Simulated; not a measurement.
System: MoP, space group P-6m2 (No. 187).

Structure:
```
CELL_PARAMETERS angstrom
3.22300 0.00000 0.00000
-1.61150 2.79120 0.00000
0.00000 0.00000 3.19100
ATOMIC_POSITIONS crystal
Mo 0.00000 0.00000 0.00000
P 0.33333 0.66667 0.50000
```

Calculation: deformation of a crystal at fixed volume, lengths along the axis scaled against those across it, fractional coordinates fixed, by plane-wave density functional theory with PAW datasets, free energies less that of the undisturbed cell, pressure positive in compression; scalar-relativistic. Level: PBEsol, no spin polarisation.

wave cutoff 420 eV; k mesh 18×18×16; occupations Methfessel–Paxton; smearing width 0.4 eV; k shift (0, 0, 0) (mesh steps); start as given; path axial; axis direction (0, 0, 1) (Cartesian unit vector).

Predict the energy change and pressure against relative axial ratio. The relative axial ratio takes the values 0.80, 0.85, 0.92, 0.96, 1.00, 1.05, 1.10, 1.20, 1.30.

The energy change is 330 meV/atom at relative axial ratio 0.80 and 381 meV/atom at 1.30; the lowest computed point is at relative axial ratio 1.00 (0 meV/atom), and no other minimum shows. The pressure falls from 8.9 GPa at relative axial ratio 0.80 to −9.7 GPa at 1.30, and changes sign near 0.92.

```tsv
axial ratio relative to the start	energy change (meV/atom)	pressure (GPa)
0.80	330	8.9
0.85	190	4.9
0.92	51	0.2
0.96	11	-2.0
1.00	0	-3.7
1.05	23	-5.5
1.10	78	-6.6
1.20	221	-8.3
1.30	381	-9.7
```

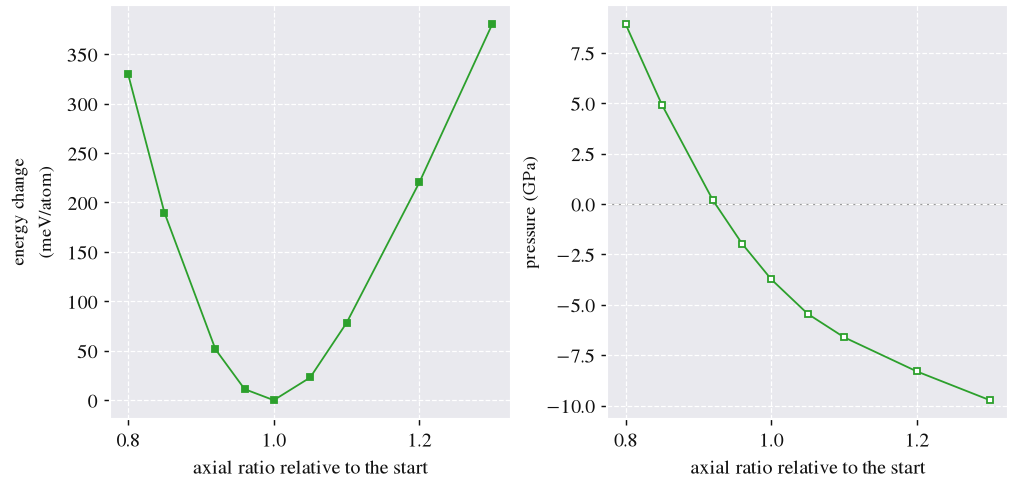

Limits of the calculation: reference crystal is not relaxed; wide smearing; the atomic fractions, and in a volume scan the shape, are frozen while scaling, which makes layered, chain and framework solids too stiff.

Cost: 9 of the runs behind this (PBEsol single point; inputs of 2 atoms) needed 15 to 19 s of wall time each (median 18 s), on one thread of Intel Xeon at 2.5 GHz (Skylake/Cascade Lake). Launch command: `dft run input.yaml --threads 1 --pin off --max-ram 2560MiB --backend cpu --events-out ev --progress --plain --runs-dir out`. The hosts were shared, so the times are rough. The program was a development build.
